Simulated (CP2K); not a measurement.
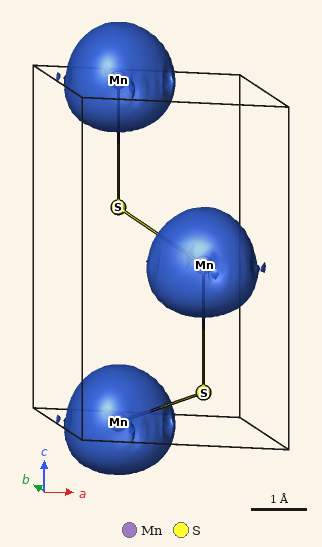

Figure 1: MnS. Isosurfaces of the spin density (up minus down) at +0.15 (blue) and −0.15 e/Å³ (red), seen slightly off an axis. Sticks mark near contacts.

Space group P6₃mc; a cell that goes back to a database of computed crystals (as listed there, or changed since), not necessarily the ambient phase; computed pressure about −3 GPa in this cell; spin-polarised.

Method: Kohn-Sham DFT of a periodic cell, LDA, GTH-PADE with UZH-TZVP basis (short-range sets on d metals) in CP2K.

In a pseudopotential calculation such maps are meaningful between the atoms, not at the nuclei.

```xyz
4
Lattice="3.9536 0.0000 0.0000 -1.9768 3.4239 0.0000 0.0000 0.0000 6.3425" Properties=species:S:1:pos:R:3 pbc="T T T"
Mn    1.9768    1.1413    3.1639
Mn    0.0000    2.2826    6.3352
S     0.0000    2.2826    3.9714
S     1.9768    1.1413    0.8001
```

Q: Where is the spin, and how is it ordered?

A: The largest spin moments sit on Mn: +4.8 μB (×2) in one cell of 4 atoms, with smaller moments on other sites: S (up to +0.17 μB): parallel moments (a ferromagnetic arrangement) in this solution. The cell of the calculation (4 atoms) carries 9.9 μB of net spin moment. Only one sign reaches the isovalue.

Timing: the LDA single point behind this (4 atoms in its input) took 71 s on one thread of Intel Xeon Platinum 8488C (Sapphire Rapids). Command: `OMP_NUM_THREADS=1 cp2k.psmp -i mns_scf.inp -o mns_scf.out`. The host was shared with other jobs.
